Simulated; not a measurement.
**Run report: B14HN14 (charge −1), geometry relaxation (part 2 of 3)**

The same run, continued: B14HN14 (defect cell, 29 atoms in the cell, total charge −1); DFT PBE, scalar-relativistic, plane waves, PAW, no spin polarisation; cutoff 420 eV, 2×2×2 k-mesh, Gaussian smearing of 0.02 eV. The structure derives from a Materials Project entry. It belongs to a series of runs on one base structure; here: H interstitial, charge -1, atoms relaxed.

## The program's output, continued
```
SCF iter   1: F=—  HF=-7603.728899 eV  |F-HF|=—  |Δ(HF+E_count)|=         —  Δρ=5.81e-3  dr2=4.18e-2  ethr=3.77e-4  ⟨swp⟩=3.4  Hψ=1415  notcnv=0  defer=181
preconditioner: auto → Resta (q_TF=auto, 2.298 Å⁻¹)  ε∞=3.1  [insulator: Δε(μ)=2.383 eV  Ē_g=15.213 eV  σ=0.020 eV  W_gap=1.00  n_scr=60 (ndim 8)  ℏωp=22.2 eV  f_vac=0.177  D(μ)=0.00/eV (n_scr^D=0)  ε∞_Penn≈3.1]
SCF iter   2: F=—  HF=-7603.722938 eV  |F-HF|=—  |Δ(HF+E_count)|=   5.96e-3  Δρ=3.15e-3  dr2=1.21e-2  ethr=3.66e-5  ⟨swp⟩=1.2  Hψ=794  notcnv=0  defer=181
SCF iter   3: F=—  HF=-7603.721228 eV  |F-HF|=—  |Δ(HF+E_count)|=   1.71e-3  Δρ=2.64e-4  dr2=1.40e-4  ethr=1.06e-5  ⟨swp⟩=2.9  Hψ=943  notcnv=0  defer=181
SCF iter   4: F=—  HF=-7603.721206 eV  |F-HF|=—  |Δ(HF+E_count)|=   2.20e-5  Δρ=9.92e-5  dr2=1.42e-5  ethr=1.23e-7  ⟨swp⟩=2.0  Hψ=933  notcnv=0  defer=181
SCF iter   5: F=—  HF=-7603.720928 eV  |F-HF|=—  |Δ(HF+E_count)|=   2.77e-4  Δρ=2.19e-5  dr2=1.25e-6  ethr=1.24e-8  ⟨swp⟩=2.0  Hψ=876  notcnv=0  defer=181
SCF iter   6: F=—  HF=-7603.720930 eV  |F-HF|=—  |Δ(HF+E_count)|=   1.19e-6  Δρ=7.68e-6  dr2=1.77e-7  ethr=1.09e-9  ⟨swp⟩=2.0  Hψ=862  notcnv=0  defer=181
SCF iter   7: F=-7603.720930 eV  HF=-7603.720930 eV  |F-HF|=8.96e-9  |Δ(HF+E_count)|=   1.06e-7  Δρ=3.00e-6  dr2=2.72e-8  ethr=8.77e-11  ⟨swp⟩=19.2  Hψ=5505  notcnv=0
SCF 17 converged in 7 iterations: F = -7603.720930 eV  dr2 = 2.72e-8
relax step  17: F+E_penalty+E_count = -7603.72092970 eV  Δ(F+E_penalty+E_count) = -2.405e-4 eV  max|allowed force component| = 1.029e-2 eV/Å  Δτ_max = 0.0241 Å  (7 SCF iters, accepted)
```

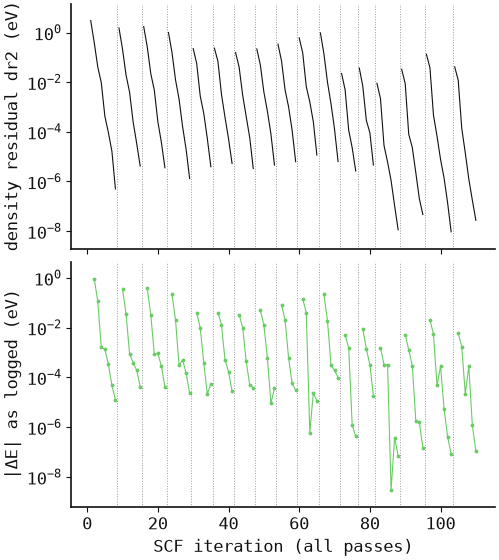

Figure 1. Convergence of the self-consistent field: density residual dr2 and size of the energy change against the SCF iteration. The dotted lines part the SCF passes of the relaxation: geometry steps, rejected trials and re-solves on a re-selected basis. The 17 passes take 5 to 8 iterations each, 110 in all.

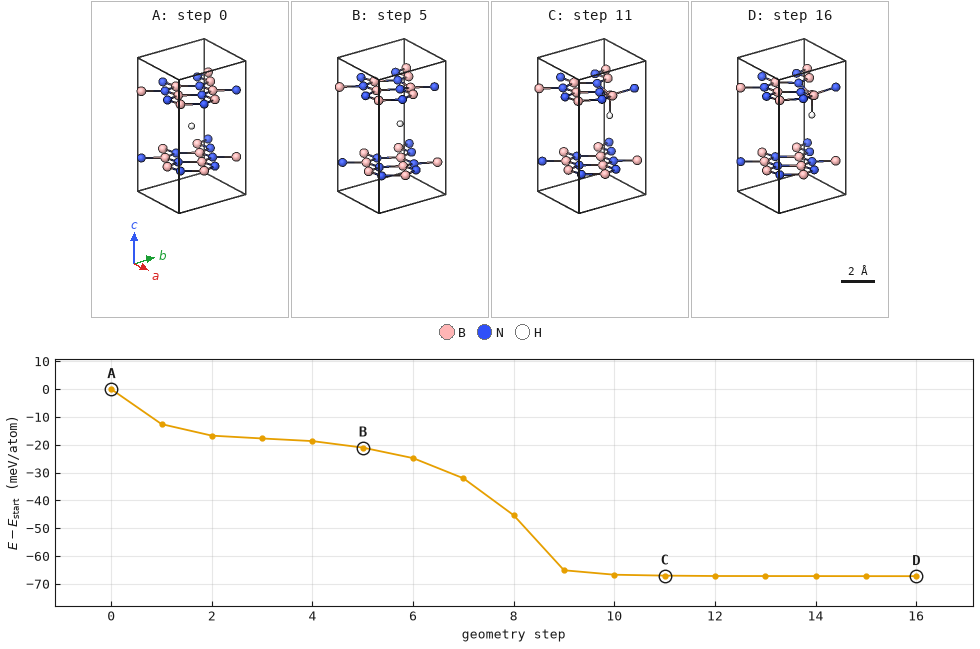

Figure 2. Frames of the relaxation (ball-and-stick view of the cell of the calculation (origin shifted), seen slightly off an axis) above the curves, on which the letters mark them (the first geometry is step 0 here and step 1 in the log).

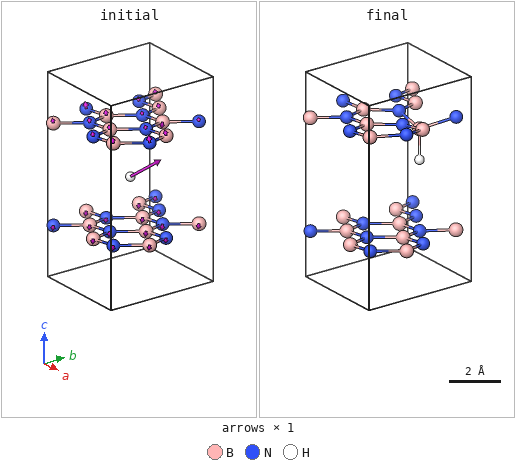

Figure 3. Before (left) and after (right) the relaxation, at one scale (ball-and-stick view of the cell of the calculation (origin shifted), seen slightly off an axis). The pink arrows give the displacements, at true length. The atom that moves furthest is H29 (1.41 Å). Largest moves by element: H 1.41 Å, N 0.34 Å, B 0.28 Å. The lattice vectors keep their values. Among the contacts that change: B10–H29 2.561 → 1.264 Å, B10–N16 1.450 → 1.540 Å, B11–N17 1.450 → 1.428 Å, B11–N15 1.450 → 1.461 Å. New near contacts form: B10–H29 (2.56 → 1.26 Å). Among the angles that change: N16–B10–N17 120.0° → 111.5°. After 16 geometry steps the energy has fallen by 67.2 meV per atom. Largest force component: 1.2 eV/Å at the start, 0.01 eV/Å at the end. (Atoms are counted from 1 in the order of the input.)

```
SCF converged after 7 iterations
Free energy (F): -7603.720930 eV
Harris-Foulkes:  -7603.720930 eV  (|F-HF|=8.96e-9)
Internal energy: -7603.720930 eV  (E = F + TS)
E sigma→0 (E₀):  -7603.720930 eV
Fermi energy:    5.428988 eV
--- Per-component energies (eV) ---
  E_band       = -492.694561
  E_kinetic    = 2588.045665
  E_local      = -6947.235137  (includes V_loc(G=0)·N_el)
  E_nonlocal   = 810.547097
  E_hartree    = 2498.876841
  E_xc         = -1306.642736
  E_vxc        = -1621.799480  (∫ρ·V_xc dr)
  E_paw        = -2895.610847  (= ΣΔE_a)
  E_vpaw       = -320.012161  (= ΣTr[D̂ρ^β])
  E_aug_tail   = 0.000047  (compensation charges beyond the density's cutoff)
  E_ewald      = -2351.701859
  E_smearing   = -0.000000  (= −TS)
  E_closure    = 0.000000  (closes the sum)
  E_deformation_potential = -10.862148  (in the stress; not in F)
  Σ components = -7603.720930   (vs F -7603.720930, Δ=0.00e0)
--- Forces (eV/Å), atoms counted from 1 ---
  atom   1  B      0.00171616     0.00115295    -0.00245734
  atom   2  B     -0.00236138    -0.00734365    -0.00360597
  atom   3  B     -0.00480414    -0.00052779    -0.00040898
  atom   4  B      0.00000573    -0.00261035    -0.00164593
  atom   5  B      0.00268104    -0.00150890     0.00325304
  atom   6  B     -0.00062321     0.00466325     0.00196946
  atom   7  B      0.00079567     0.00155725     0.00123733
  atom   8  B     -0.00236041    -0.00846084     0.00552331
  atom   9  B      0.00145247     0.00536643     0.00582719
  atom  10  B      0.00119701     0.00506971    -0.00372611
  atom  11  B     -0.00119983    -0.00774024    -0.00801973
  atom  12  B      0.00838349     0.00155073    -0.01029414
  atom  13  B     -0.00466543    -0.00177660    -0.00428392
  atom  14  B      0.00272063     0.00392169     0.00652053
  atom  15  N      0.00336173     0.00323233     0.00333794
  atom  16  N     -0.00803073    -0.00154589    -0.00026833
  atom  17  N     -0.00493965     0.00166241     0.00350873
  atom  18  N     -0.00523344     0.00217223     0.00546617
  atom  19  N      0.00680056    -0.00468345     0.00734713
  atom  20  N      0.00015122    -0.00236838     0.00423855
  atom  21  N     -0.00274418    -0.00059974    -0.00500121
  atom  22  N     -0.00024970     0.00204389     0.00423807
  atom  23  N      0.00014279     0.00238985     0.00130198
  atom  24  N      0.00172870     0.00205764    -0.00904629
  atom  25  N      0.00239094     0.00139346    -0.00069177
  atom  26  N     -0.00102213     0.00045186    -0.00057889
  atom  27  N      0.00034378    -0.00119961    -0.00059467
  atom  28  N      0.00302754    -0.00155998     0.00115803
  atom  29  H      0.00131886     0.00318354    -0.00428474
  max |Σ_I F_I| component: 5.62e-5 eV/Å
--- Band table (eV; the first three rows and the last of 8) ---
  k-point 0: bands = ["-15.8161", "-14.1142", "-13.4408", "-13.4361", "-13.4360", "-13.4313", "-13.4312", "-13.3865", "-11.8844", "-11.8545", "-11.8541", "-11.4643", "-11.4637", "-11.4563", "-5.4579", "-5.4528", "-5.4526", "-5.4452", "-5.4320", "-5.4314", "-3.8374", "-3.7651", "-3.7649", "-3.7235", "-3.6071", "-3.6065", "-3.4114", "-2.9219", "-2.9112", "-2.9108", "-2.9043", "-2.8991", "-2.8981", "-1.9805", "-1.2958", "-1.2952", "-1.2266", "-1.1317", "-0.7990", "-0.7980", "-0.1456", "-0.1329", "-0.1319", "-0.1238", "-0.0911", "-0.0898", "0.4411", "0.4419", "0.7548", "1.3449", "1.3610", "1.3620", "1.4970", "1.4980", "2.5261", "2.5270", "4.1204", "7.2296", "8.2965", "8.3006", "8.3078", "8.3521", "8.3550", "8.3564", "9.5928", "9.5983", "9.6083", "9.8098", "9.8140", "10.3580", "10.8915", "10.8922", "10.9846", "11.0035", "11.0039", "11.5140", "12.4055", "13.3062", "13.3071", "13.5671", "13.5731", "13.6872", "13.7048", "13.7068", "13.8134", "14.3798"]
  k-point 1: bands = ["-15.8160", "-14.1147", "-13.4407", "-13.4361", "-13.4360", "-13.4312", "-13.4311", "-13.3864", "-11.8845", "-11.8546", "-11.8542", "-11.4644", "-11.4638", "-11.4565", "-5.4581", "-5.4530", "-5.4528", "-5.4455", "-5.4322", "-5.4316", "-3.8377", "-3.7654", "-3.7652", "-3.6994", "-3.6074", "-3.6068", "-3.3799", "-2.9219", "-2.9112", "-2.9109", "-2.9042", "-2.8991", "-2.8982", "-2.0844", "-1.2959", "-1.2953", "-1.2269", "-1.1324", "-0.7949", "-0.7940", "-0.1203", "-0.1089", "-0.1080", "-0.0757", "-0.0744", "-0.0201", "0.4408", "0.4415", "0.6290", "1.3072", "1.3247", "1.3254", "1.4669", "1.4676", "2.5207", "2.5217", "4.2391", "7.9466", "8.2562", "8.2579", "8.2595", "8.3103", "8.3126", "8.3428", "8.8264", "9.4994", "9.5010", "9.5324", "9.7292", "9.7308", "11.8478", "11.8499", "11.9282", "12.0404", "12.0848", "12.0872", "12.6192", "12.6196", "12.6263", "12.6768", "12.6801", "13.1442", "13.3069", "13.3078", "13.4553", "14.0974"]
  k-point 2: bands = ["-15.1587", "-15.1364", "-13.9508", "-13.9374", "-13.5394", "-13.3441", "-12.7590", "-12.4613", "-12.4448", "-12.2361", "-12.1353", "-11.0174", "-10.7383", "-10.5380", "-7.0651", "-6.4744", "-6.4555", "-5.3499", "-4.8263", "-4.8124", "-4.8013", "-4.6205", "-4.2747", "-4.2610", "-3.1357", "-3.0986", "-2.6790", "-2.5468", "-2.4506", "-2.4023", "-2.3386", "-1.9917", "-1.9793", "-1.8946", "-1.8786", "-1.0566", "-1.0277", "-0.8671", "-0.8523", "-0.7588", "-0.7480", "-0.5671", "-0.3443", "-0.2371", "-0.2123", "0.2560", "0.5182", "0.6649", "0.9184", "1.0100", "1.3374", "1.3776", "1.4078", "2.2447", "2.9518", "3.0344", "3.7931", "6.6188", "6.7561", "6.7944", "7.8416", "8.1043", "8.1526", "8.4101", "9.0971", "9.1500", "9.4544", "9.8666", "10.4269", "10.5613", "10.6218", "10.6723", "11.4641", "12.1475", "12.5668", "12.6015", "12.7050", "12.8473", "13.1367", "13.1750", "13.4309", "13.6243", "13.7527", "13.8897", "14.0076", "14.0602"]
  k-point 7: bands = ["-15.1586", "-15.1362", "-13.9508", "-13.9373", "-13.5397", "-13.3445", "-12.7592", "-12.4612", "-12.4447", "-12.2362", "-12.1356", "-11.0176", "-10.7385", "-10.5377", "-7.0652", "-6.4744", "-6.4555", "-5.3502", "-4.8269", "-4.8126", "-4.8010", "-4.6188", "-4.2747", "-4.2613", "-3.1338", "-3.0985", "-2.6296", "-2.5040", "-2.4584", "-2.4024", "-2.3387", "-1.9920", "-1.9785", "-1.8970", "-1.8799", "-1.1517", "-1.0986", "-0.8376", "-0.7993", "-0.7577", "-0.7458", "-0.5703", "-0.3460", "-0.2391", "-0.2213", "0.2484", "0.4527", "0.6286", "0.9361", "1.0103", "1.3373", "1.3823", "1.4130", "2.2364", "2.9479", "3.0396", "3.8748", "6.6312", "6.7390", "6.7752", "8.0000", "8.1175", "8.6942", "8.8508", "8.9976", "9.0327", "9.4676", "9.5069", "9.8893", "10.0916", "11.1762", "11.3741", "11.5281", "11.8090", "12.1118", "12.2947", "12.4752", "12.8633", "13.1590", "13.1925", "13.2529", "13.2688", "13.4182", "13.5652", "13.8820", "14.0684"]
--- Relaxed structure (17 steps of the walk, 17 accepted, 0 SCFs on fresh bases) ---
  F+E_penalty+E_count = -7603.72092970 eV   max|allowed force component| = 1.029e-2 eV/Å
  atoms:
    - { symbol: B, position: [0.08747566752935604, 0.614364637612516, 0.7211995849954169] }
    - { symbol: B, position: [0.37271582070131515, 0.4709086942657432, 0.7193181869237016] }
    - { symbol: B, position: [0.9451302920868105, 0.18587468715901445, 0.7192927020034924] }
    - { symbol: B, position: [0.6588152151678076, 0.32858158656520997, 0.7211784473133278] }
    - { symbol: B, position: [0.23017070444068408, 0.04334933759799324, 0.7194301423953459] }
    - { symbol: B, position: [0.8017371900633443, 0.7572495012570972, 0.7212768202452627] }
    - { symbol: B, position: [0.5160045836872823, 0.9000666416830244, 0.7211680443653391] }
    - { symbol: B, position: [0.3307360929213976, 0.6551760334559918, 0.28107262963914315] }
    - { symbol: B, position: [0.6137909157231496, 0.5154886443545448, 0.2767229726147341] }
    - { symbol: B, position: [0.18668926947702993, 0.22842629514706242, 0.21692261314700714] }
    - { symbol: B, position: [0.8994354717650276, 0.36833071825424135, 0.2763903049315166] }
    - { symbol: B, position: [0.4692563437743461, 0.08416470007192614, 0.2808346659636929] }
    - { symbol: B, position: [0.04653174991466208, 0.8011446805449136, 0.27654707850470533] }
    - { symbol: B, position: [0.7596976968176463, 0.9456433952893958, 0.2810400310850895] }
    - { symbol: N, position: [0.09125021695402796, 0.6081319451958421, 0.277689259733299] }
    - { symbol: N, position: [0.3796984740106479, 0.4694942173998293, 0.27232909589307325] }
    - { symbol: N, position: [0.9454311758889995, 0.18023672586751394, 0.27198946429923454] }
    - { symbol: N, position: [0.6617267634473506, 0.32364885031042545, 0.27767926975886376] }
    - { symbol: N, position: [0.23462597921810924, 0.035241575897719854, 0.2721034167230483] }
    - { symbol: N, position: [0.8067691007030002, 0.7532066983378336, 0.277944432155283] }
    - { symbol: N, position: [0.5199003750939146, 0.8950037852729097, 0.290754612542624] }
    - { symbol: N, position: [0.32554131294465555, 0.6619266768080554, 0.7217154878975357] }
    - { symbol: N, position: [0.6112448943561308, 0.5190910551915019, 0.7216790336441591] }
    - { symbol: N, position: [0.1826618505084371, 0.23339907271072036, 0.7161806321525931] }
    - { symbol: N, position: [0.8969841140044841, 0.376263641123758, 0.721590094468027] }
    - { symbol: N, position: [0.4683484996976697, 0.09052623552478703, 0.7216243149126093] }
    - { symbol: N, position: [0.03980766982312045, 0.8048364533951442, 0.7217122466770258] }
    - { symbol: N, position: [0.7541271268945838, 0.9477164207890973, 0.7217066442539216] }
    - { symbol: H, position: [0.18705745328500986, 0.22876675141618827, 0.06539154106092572] }
```

## Trajectory as extended XYZ (Å, eV, eV/Å), 7 of the 17 frames kept, from step=1 to step=17
```
29
Lattice="6.2805 -2.1756 0.0000 -5.0244 -4.3512 0.0000 0.0000 0.0000 -8.3432" Properties=species:S:1:pos:R:3:forces:R:3 step=1 energy=-7601.77200
B    -2.5122   -2.9008   -6.2574   -0.3182  -0.2102   0.1329
B     0.0000   -2.9008   -6.2574   -0.0350   0.5713   0.2362
B     5.0244   -2.9008   -6.2574    0.4693   0.2176  -0.8005
B     2.5122   -2.9008   -6.2574   -0.0042   0.0012  -0.0735
B     1.2561   -0.7252   -6.2574   -0.4928   0.1834  -0.8475
B     1.2561   -5.0764   -6.2574    0.0392  -0.4289  -0.5357
B    -1.2561   -5.0764   -6.2574    0.3223  -0.1441   0.1274
B    -1.2561   -3.6260   -2.0858    0.0091   0.0094   0.0628
B     1.2561   -3.6260   -2.0858   -0.0059  -0.2648  -0.0666
B     0.0000   -1.4504   -2.0858   -0.0110   0.4716   0.8201
B     3.7683   -3.6260   -2.0858    0.3481   0.2216  -0.1236
B     2.5122   -1.4504   -2.0858   -0.3759   0.2119  -0.1275
B    -3.7683   -3.6260   -2.0858   -0.3090  -0.2851   0.5503
B     0.0000   -5.8016   -2.0858    0.3358  -0.2399   0.5307
N    -2.5122   -2.9008   -2.0858    0.0468  -0.0619  -0.0387
N     0.0000   -2.9008   -2.0858   -0.0584  -0.0873  -0.1003
N     5.0244   -2.9008   -2.0858   -0.5113  -0.2151  -0.7930
N     2.5122   -2.9008   -2.0858   -0.0165  -0.0328   0.0854
N     1.2561   -0.7252   -2.0858    0.5283  -0.2218  -0.8200
N     1.2561   -5.0764   -2.0858   -0.0088   0.4047  -0.5659
N    -1.2561   -5.0764   -2.0858    0.0344   0.0824  -0.0319
N    -1.2561   -3.6260   -6.2574   -0.0326  -0.0476  -0.1337
N     1.2561   -3.6260   -6.2574    0.1337  -0.0416   0.0022
N     0.0000   -1.4504   -6.2574   -0.0068  -0.8634   1.1919
N     3.7683   -3.6260   -6.2574   -0.0830   0.0666   0.0723
N     2.5122   -1.4504   -6.2574   -0.0052  -0.0942   0.0846
N    -3.7683   -3.6260   -6.2574    0.4950   0.3788   0.8437
N     0.0000   -5.8016   -6.2574   -0.4841   0.3380   0.8072
H     0.0148   -0.1651    0.1295   -0.0032   0.0803  -0.4892
```

A run of the PBE relaxation behind this (29 atoms in its input) took 40 s (wall time) on 4 threads of AMD EPYC 9R14 (Zen 4), with a peak memory of 1.1 GiB. The command was `dft run input.yaml --threads 4 --pin off --max-ram 8192MiB --backend cpu --events-out ev --progress --plain --runs-dir out`. The host was shared with other jobs. The program was a development build.
